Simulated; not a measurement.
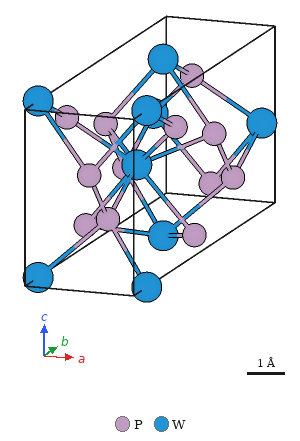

Phonons of crystalline P2W, at the zone centre. The picture is a ball-and-stick view of the conventional cell (2 times the calculation's cell), seen slightly off an axis. Lengths and directions refer to the drawn axes.

The calculation used DFT LDA, scalar-relativistic, plane waves, PAW.

The input:
```yaml
crystal:
  lattice:
    - [1.5670948875, -5.5409345273, 0.0]
    - [1.5670948875, 5.5409345273, 0.0]
    - [0.0, 0.0, 4.9300198154]
  atoms:
    - { symbol: P, position: [0.5701044709, 0.4298955291, 0.1174682804] }
    - { symbol: P, position: [0.4298955291, 0.5701044709, 0.6174682804] }
    - { symbol: P, position: [0.7029775418, 0.2970224582, 0.799470269] }
    - { symbol: P, position: [0.2970224582, 0.7029775418, 0.299470269] }
    - { symbol: W, position: [0.9068059079, 0.0931940921, 6.14507e-05] }
    - { symbol: W, position: [0.0931940921, 0.9068059079, 0.5000614507] }
basis:
  ecutwfc: 420
kpoints:
  mp_grid: { grid: [12, 12, 8] }
hamiltonian:
  xc: lda
scf:
  occupations: { method: fermi_dirac, width: 0.15 }
output:
  eigenvalues: true
phonons:
  method: dfpt
  eigenvectors: true
```

Command:
```bash
dft run input.yaml --threads 2 --pin off --max-ram 6144MiB --backend cpu --events-out ev --progress --plain --runs-dir out
```

The frequencies depend somewhat on the k-mesh and the smearing.

Give the spectrum at this point.

Answer. The calculation's cell holds 6 atoms, so there are 15 optical modes, in 15 levels. The optical modes span 3A₂ + 5B₂ + 5A₁ + 2B₁. No level is unstable.

```tsv
level	symmetry	frequency (cm⁻¹)	activity
1	A₂	165	Raman-active
2	B₂	171	infrared- and Raman-active
3	A₁	176	infrared- and Raman-active
4	B₁	258	infrared- and Raman-active
5	A₂	259	Raman-active
6	A₁	286	infrared- and Raman-active
7	A₂	289	Raman-active
8	B₂	292	infrared- and Raman-active
9	B₁	327	infrared- and Raman-active
10	A₁	357	infrared- and Raman-active
11	B₂	363	infrared- and Raman-active
12	A₁	396	infrared- and Raman-active
13	B₂	448	infrared- and Raman-active
14	A₁	512	infrared- and Raman-active
15	B₂	541	infrared- and Raman-active
```

The crystal is a metal, so free carriers screen the infrared response.

The displacement patterns, 6 of the levels:

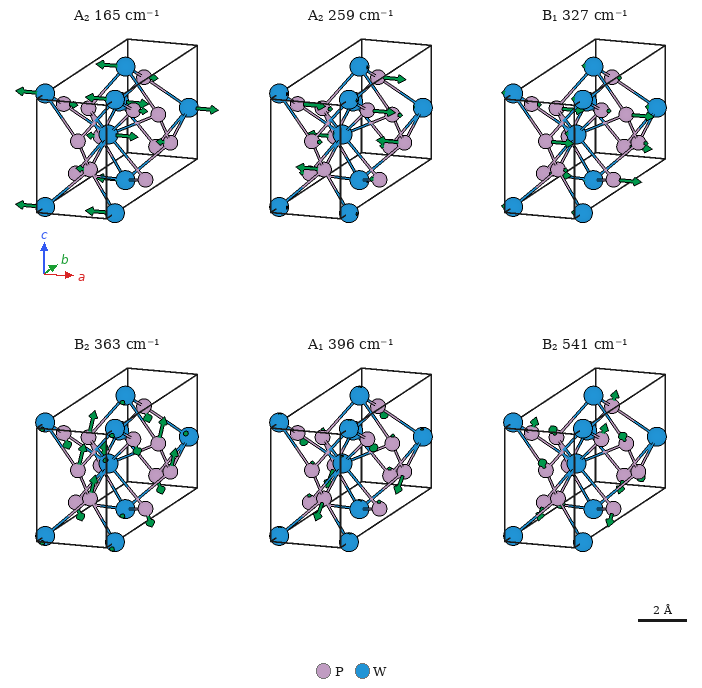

A run of the LDA phonon calculation behind this took 5.1 min on 2 threads of Intel Xeon 6975P-C (Granite Rapids), with a peak memory of 2.9 GiB. The host was shared with other jobs. The program was a development build.
